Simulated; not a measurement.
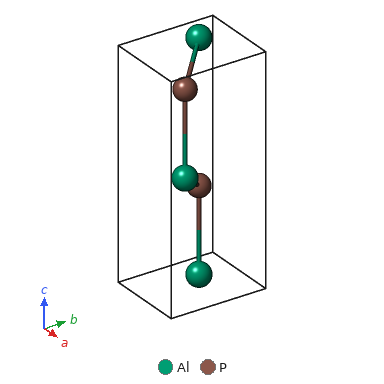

System: a slab cut from AlP (slab content Al₄P₄), space group P6_3mc (No. 186). The picture shows the bulk cell.

Structure:
```xyz
4
Lattice="3.8876 0.0000 0.0000 -1.9438 3.3668 0.0000 0.0000 0.0000 6.3808" Properties=species:S:1:pos:R:3 pbc="T T T"
Al    0.0000    2.2445    0.0003
Al    1.9438    1.1223    3.1907
P     0.0000    2.2445    2.3925
P     1.9438    1.1223    5.5829
```

One of the inputs:
```
crystal:
  lattice:
    - [3.8876224214, 0.0, 0.0]
    - [-1.9438112107, 3.3667797772, 0.0]
    - [0.0, 0.0, 25.3694666918]
  atoms:
    - { symbol: P, position: [0.3333333333, 0.6666666667, 0.2956309682] }
    - { symbol: Al, position: [0.6666666667, 0.3333333333, 0.3270941068] }
    - { symbol: P, position: [0.6666666667, 0.3333333333, 0.4213892765] }
    - { symbol: Al, position: [0.3333333333, 0.6666666667, 0.4528524151] }
    - { symbol: P, position: [0.3333333333, 0.6666666667, 0.5471475849] }
    - { symbol: Al, position: [0.6666666667, 0.3333333333, 0.5786107235] }
    - { symbol: P, position: [0.6666666667, 0.3333333333, 0.6729058932] }
    - { symbol: Al, position: [0.3333333333, 0.6666666667, 0.7043690318] }
basis:
  ecutwfc: 420
kpoints:
  mp_grid: { grid: [9, 9, 1] }
hamiltonian:
  xc: pbe
scf:
  occupations: { method: gaussian, width: 0.05 }
output:
  forces: true
  eigenvalues: true
  write_density: true
  write_potential: true
  elf: true
  volumetric_format: npy
relax:
  adjacent_minimum: "off"
  f_tol: 0.02
  max_steps: 60
efield:
  axis: 3
  dipole_correction: true
  ramp_width: 0.04
```

Command:
```bash
dft run input.yaml --threads 1 --pin off --max-ram 2560MiB --backend cpu --events-out ev --progress --plain --runs-dir out
```

Calculation: spacing and rumpling of the atomic planes of a slab cut from the relaxed bulk cell along the Miller plane (conventional indices), bottom to top, after all atoms relax, plane waves with PAW datasets, Γ-centred k mesh. Level: PBE, no spin polarisation.

```tsv
setting	value
space group in which the indices count	186
Miller index h	0
Miller index k	0
Miller index l	1
top plane	Al
bottom plane	P
planes	8
surface cell	(1, 1)
slab thickness as cut	10.37 Å
vacuum	15 Å
surface area	13.09 Å²
surface a	3.888 Å
surface b	3.888 Å
surface angle	120 °
slab atoms	8
wave cutoff	420 eV
k mesh	9×9×1
occupations	Gaussian
smearing width	0.05 eV
boundary	dipole corrected
```

What does the calculation give for the spacing change of each pair of planes? The cases: 1–2; 2–3; 3–4; 4–5; 5–6; 6–7; 7–8.

The least value, −0.187 Å, is that of 7–8, and the largest, 0.100 Å, that of 6–7.

```json
{"pair of planes": "1–2", "spacing change (Å)": "-0.179", "spacing to next (Å)": "0.619", "content of the two planes": "P and Al"}
{"pair of planes": "2–3", "spacing change (Å)": "0.097", "spacing to next (Å)": "2.489", "content of the two planes": "Al and P"}
{"pair of planes": "3–4", "spacing change (Å)": "-0.106", "spacing to next (Å)": "0.692", "content of the two planes": "P and Al"}
{"pair of planes": "4–5", "spacing change (Å)": "0.075", "spacing to next (Å)": "2.467", "content of the two planes": "Al and P"}
{"pair of planes": "5–6", "spacing change (Å)": "-0.084", "spacing to next (Å)": "0.714", "content of the two planes": "P and Al"}
{"pair of planes": "6–7", "spacing change (Å)": "0.100", "spacing to next (Å)": "2.492", "content of the two planes": "Al and P"}
{"pair of planes": "7–8", "spacing change (Å)": "-0.187", "spacing to next (Å)": "0.611", "content of the two planes": "P and Al"}
```

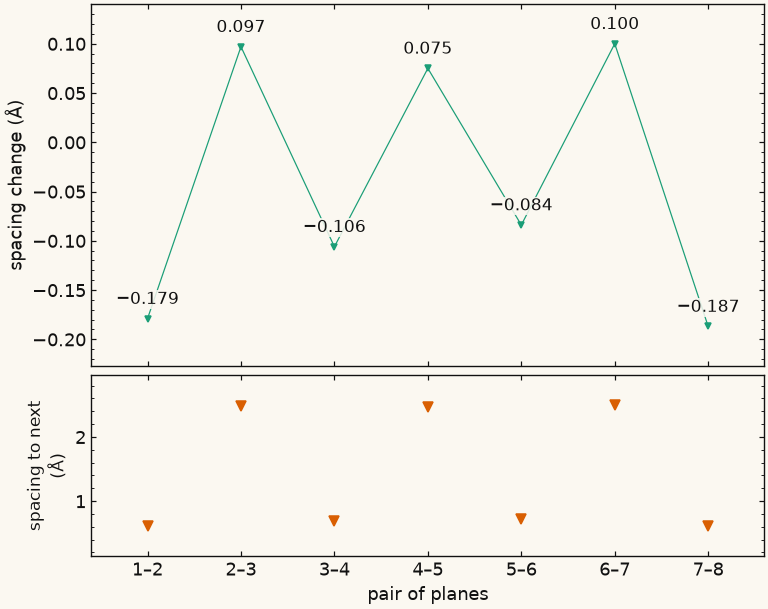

Keep in mind: polar or open-shell cut of an insulator, not reconstructed; xc potential rough in thin density.

Wall times with 8 atoms in the input, where recorded: PBE single point, 19 s; PBE relaxation, 1.8 min. They ran on one thread of Intel Xeon at 2.7 GHz. Each time covers all that its run computed. The hosts were shared, and the program was a development build.
